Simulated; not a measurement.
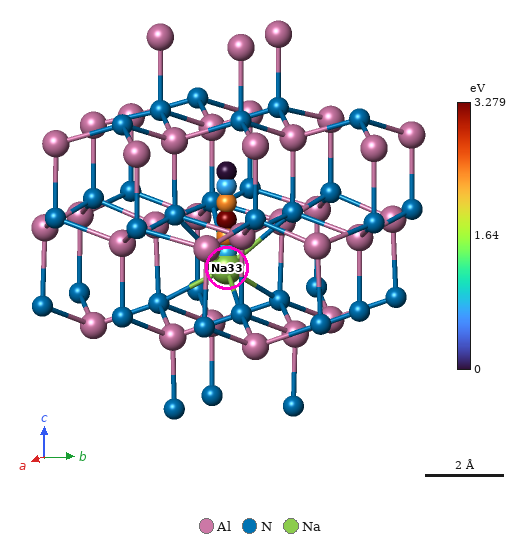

A nudged-elastic-band calculation for a defect cell of composition NaAl16N16 (cell charge +1) (33 atoms in the cell). Images are numbered from 0 (start) to 6 (end). The start is drawn whole; smaller spheres mark the moving atoms (Na) in the later images, joined by lines and coloured by the energy of the image relative to the start. The picture is a ball-and-stick view of the atoms within 5.5 Å of the middle of the path, seen slightly off an axis. The moving atom is ringed, with any periodic copies. Bonds to atoms that aren't drawn are left out.

Level of theory: DFT PBE, scalar-relativistic, plane waves, PAW. Set-up: plane-wave cutoff 420 eV; k-point mesh 2 × 2 × 2; Gaussian smearing 0.02 eV; 5 movable images; climbing image.

### Describe the path and its energy.

The Na atom travels furthest, 2.51 Å from end to end, along +c, on a straight line. At the highest image its nearest neighbour (N) is 1.93 Å away, against 2.09 Å at the start, and the surrounding atoms stand up to 0.14 Å off the mean of their end positions. The barrier is about 3.28 eV in both directions, with image 3 at the top; the ends have the same energy. The band converged in 5 iterations, with a climbing image at the top.

Limits of the set-up: the periodic images lie only 6.3 Å apart, so the values are limited by the cell's size; the cell is charged, on a uniform background, and energies carry no finite-size correction.

Cost: 89 s on 4 threads of Intel(R) Xeon(R) Platinum 8488C (Sapphire Rapids), with other jobs on the host, peak memory 1.7 GiB.
